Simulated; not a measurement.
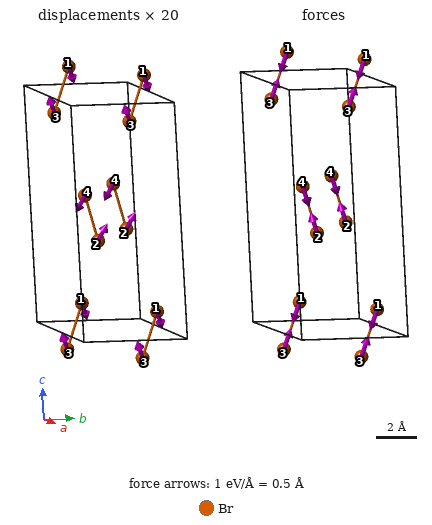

Left: a symmetric starting cell of Br (made from another compound by putting Br in place of F), with purple arrows for the displacements applied to it (without the part that the change of the cell carries along). Right: the displaced structure with the computed forces. Besides, the cell is strained by +7.2 % along [1 0 1], +3.1 % along [2 0 −1], +2.7 % along b (volume +13.5 %). A ball-and-stick model of the conventional cell (2 times the calculation's cell), seen slightly off an axis. Lengths and directions refer to the drawn axes.

Level of theory: DFT PBEsol, scalar-relativistic, plane waves, PAW. Set-up: plane-wave cutoff 420 eV; k-point mesh 6 × 6 × 2; occupations gaussian; smearing width 0.02 eV; no spin polarisation.

Where do the forces point?

Answer. Atoms are displaced by 0.05 Å relative to the cell: Br2 0.05 Å roughly along [1 1 1]. No relaxation follows. The starting cell wasn't computed here and needn't be at equilibrium, so the pressure needn't be due to the change alone. The pressure is −2.0 GPa (not all of it need come from the change, since the unchanged cell can be under pressure at this level too). The principal stresses (compression positive) are −0.6 GPa along b, −5.2 GPa along [1 0 3], none along the third axis. The largest forces, 2.3 eV/Å, act on Br1, Br2, Br3 and Br4; on Br1 it points along [−1 −2 −3]. The forces point along the displacements, not back (cosine 0.73). Near-neighbour distances before and after: Br–Br 2.474 → 2.549 Å. The space group stays C2/c (No. 15).

Time and hardware: the PBEsol single point behind this (4 atoms in its input) took 16 s on one thread (processor not recorded). The command was `dft run input.yaml --threads 1 --pin off --max-ram 1331MiB --backend cpu --events-out ev --progress --plain --runs-dir out`. The program was a development build.
